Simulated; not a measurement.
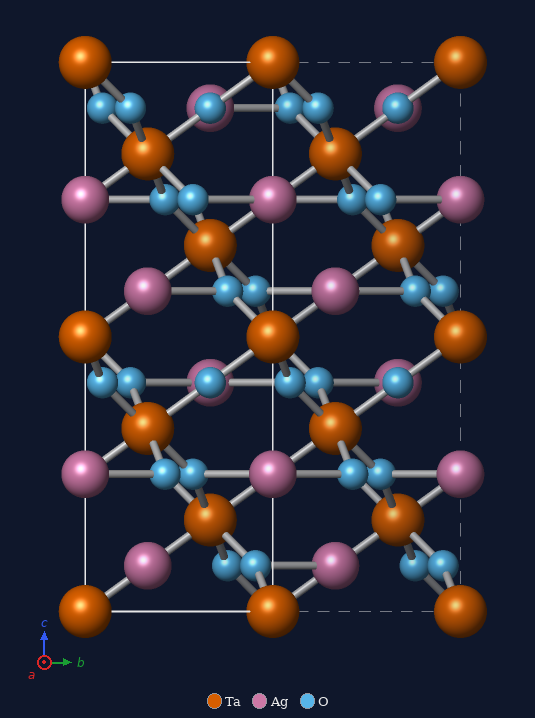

Structure drawing (ball-and-stick), viewed along the a axis. The picture spans 1×2×1 cells, one conventional unit cell being drawn with solid lines.

Cell parameters: a = 5.41 Å, b = 5.41 Å, c = 13.72 Å, α = 90.00°, β = 90.00°, γ = 120.00°.

The composition is TaAgO3.

What kind of lattice is this?

Rhombohedral (trigonal R) lattice; the crystal system is trigonal.

What coordination do the elements have?

By contacts within bonding range, the coordination numbers are Ta 6, Ag 3 and O 3. Some metal-metal contacts may not be counted.

The structure was taken from a structure listed in the Materials Project. This is the structure after a relaxation with DFT, LDA, plane waves, PAW.

Time and hardware: the LDA relaxation behind this (10 atoms in its input) took 36 s (wall time) on 2 threads of AMD EPYC 7R13 (Zen 3), with a peak memory of 0.67 GiB. The host was shared, so the time is rough. The program was a development build.
